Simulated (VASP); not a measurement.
**ZnCl$_{2}$: 7 runs along one coordinate**

System: ZnCl$_{2}$ (R-3m, 3 atoms in the cell).
Method: Kohn-Sham DFT of a periodic cell, PBE, VASP PAW PBE potentials, recommended, no spin polarisation (VASP 6.6.1).

The 7 runs differ only in the geometry, by an even scaling of the cell at fixed fractional positions. The structure derives from an entry of the Crystallography Open Database.

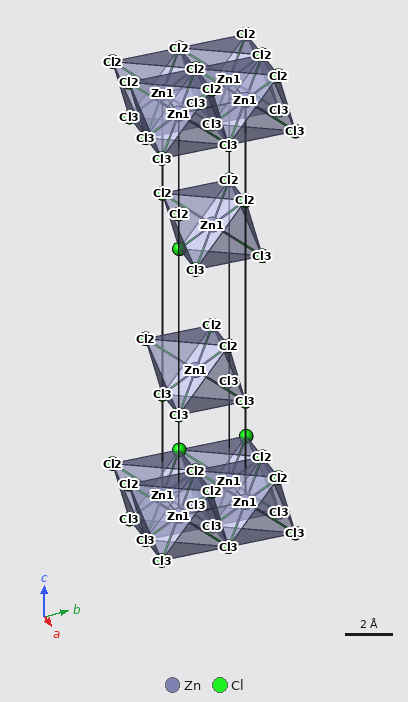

Figure 1. The structure of run 4 (polyhedral view of the cell 3 times as large as that of the calculation, set on its symmetry axes, seen slightly off an axis; polyhedra are completed across the faces of the cell; atoms are numbered from 1 in the order of the input).

### INCAR of run 4
```
SYSTEM = ZnCl2
  ALGO = Normal
  EDIFF = 1E-7
  ENCUT = 520
  GGA = PE
  ISIF = 2
  ISMEAR = -1
  LASPH = .True.
  LCHARG = .True.
  LELF = .True.
  LREAL = .False.
  LVHAR = .True.
  LWAVE = .False.
  NBANDS = 20
  NELM = 100
  PREC = Accurate
  SIGMA = 0.05
```

### KPOINTS of run 4
```
k-points
0
Gamma
  8 8 8
  0 0 0
```

### POSCAR of run 4
```
ZnCl2
1.0
    1.8870000000      1.0894599580      5.9216666667
   -1.8870000000      1.0894599580      5.9216666667
    0.0000000000     -2.1789199159      5.9216666667
Zn Cl
1 2
Direct
    0.0000000000      0.0000000000      0.0000000000
    0.7500000000      0.7500000000      0.7500000000
    0.2500000000      0.2500000000      0.2500000000
```

Command:
```bash
cat potpaw_PBE.64/Zn/POTCAR potpaw_PBE.64/Cl/POTCAR > POTCAR
mpirun -np 1 vasp_std > vasp.out
```

Lattice vectors (Å) and fractional positions of run 4:
```
   1.887000    1.089460    5.921667
  -1.887000    1.089460    5.921667
   0.000000   -2.178920    5.921667
Zn  0.000000  0.000000  0.000000
Cl  0.750000  0.750000  0.750000
Cl  0.250000  0.250000  0.250000
```

Run 2 has the same physical settings and fractional positions; its lattice vectors (Å) are:
```
   1.861497    1.074736    5.841634
  -1.861497    1.074736    5.841634
   0.000000   -2.149471    5.841634
```

### Results, with one run withheld

```csv
run,volume per atom (Å³),"free energy per atom, from the lowest run given (meV)",pressure (GPa),gap on the mesh (eV)
1,22.887,0.00,−3.90,3.42
2,23.374,?,?,?
3,23.861,27.65,−5.24,3.23
4,24.348,44.26,−5.78,3.14
5,24.835,62.41,−6.25,3.05
6,25.322,81.90,−6.66,2.97
7,25.809,102.55,−7.02,2.89
```

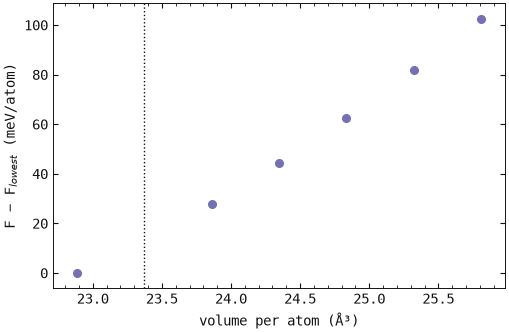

Figure 2. Free energy per atom of the runs given; the dotted line marks run 2.

Estimate the energy of run 2 from the others.

A cubic polynomial in V^(−2/3) (the Birch–Murnaghan form), fitted to the 6 runs given, misses them by under 0.01 meV per atom. With x = V^(−2/3) − 0.11862 Å⁻², it reads F = 48.936 − 11324 x + 4.1885e+05 x² + 1.3952e+06 x³ (meV per atom). At run 2 it gives 12.81 meV per atom, and the run itself gives 12.81. The slope of the fit gives a pressure −dF/dV of −4.56 GPa there, and the run prints −4.62 GPa. The two needn't agree exactly: the fit is approximate, and the printed stress carries an error of its own. The fit has no minimum inside this range. The gap on the mesh goes, without turning, from 3.42 eV in run 1 to 2.89 eV in run 7; run 2 has 3.32 eV. These are gaps of this functional on this mesh, which can miss the band edges; they aren't the measured gap.

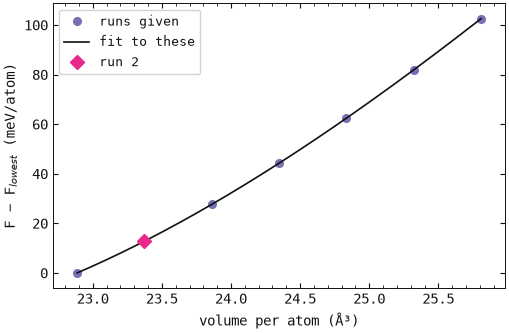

Figure 3. The fit and the withheld run.

### OSZICAR and lines of OUTCAR (run 2)
```
N       E                     dE             d eps       ncg     rms          rms(c)
DAV:   1     0.194044368888E+03    0.19404E+03   -0.12517E+04  2600   0.139E+03
DAV:   2     0.118180367703E+02   -0.18223E+03   -0.17272E+03  2900   0.306E+02
DAV:   3    -0.805299098036E+01   -0.19871E+02   -0.19734E+02  3040   0.102E+02
DAV:   4    -0.846155416160E+01   -0.40856E+00   -0.40810E+00  3128   0.157E+01
DAV:   5    -0.846854373879E+01   -0.69896E-02   -0.69891E-02  3220   0.205E+00    0.560E+00
DAV:   6    -0.785815466386E+01    0.61039E+00   -0.10343E+00  3264   0.362E+01    0.440E+00
DAV:   7    -0.782364640216E+01    0.34508E-01   -0.38742E-01  2924   0.442E+00    0.235E+00
DAV:   8    -0.781978305168E+01    0.38634E-02   -0.44988E-02  3408   0.262E+00    0.341E-01
DAV:   9    -0.781904142686E+01    0.74162E-03   -0.75803E-03  3152   0.199E+00    0.142E-01
DAV:  10    -0.781916882453E+01   -0.12740E-03   -0.11765E-03  3012   0.286E-01    0.917E-02
DAV:  11    -0.781926834801E+01   -0.99523E-04   -0.40910E-04  2964   0.366E-01    0.324E-02
DAV:  12    -0.781924984350E+01    0.18505E-04   -0.11805E-04  3468   0.179E-01    0.173E-02
DAV:  13    -0.781925206098E+01   -0.22175E-05   -0.13612E-05  2912   0.272E-02    0.610E-03
DAV:  14    -0.781925083048E+01    0.12305E-05   -0.22152E-06  3096   0.313E-02    0.576E-03
DAV:  15    -0.781925104599E+01   -0.21551E-06   -0.52016E-07  2816   0.632E-03    0.314E-03
DAV:  16    -0.781925123921E+01   -0.19321E-06   -0.81233E-08  1944   0.378E-03    0.657E-04
DAV:  17    -0.781925124253E+01   -0.33278E-08   -0.15001E-08  1476   0.120E-03
   1 F= -.78192512E+01 E0= -.78192512E+01  d E =-.796806E-10
[... from OUTCAR:]
  free energy    TOTEN  =        -7.81925124 eV
  energy without entropy =       -7.81925124  energy(sigma->0) =       -7.81925124
 E-fermi :   0.6731     XC(G=0):  -8.8041     alpha+bet : -6.9834
  free  energy   TOTEN  =        -7.8192512425 eV
  energy  without entropy=       -7.8192512425  energy(sigma->0) =       -7.81925124
```

Wall times with 3 atoms in the input: PBE equation of state (6 runs), 3 to 3.4 min each; PBE single point, 3.3 min. They ran on one MPI rank of Intel Xeon Platinum 8488C (Sapphire Rapids). The times give a sense of scale, and aren't a controlled comparison. The hosts were shared with other jobs.
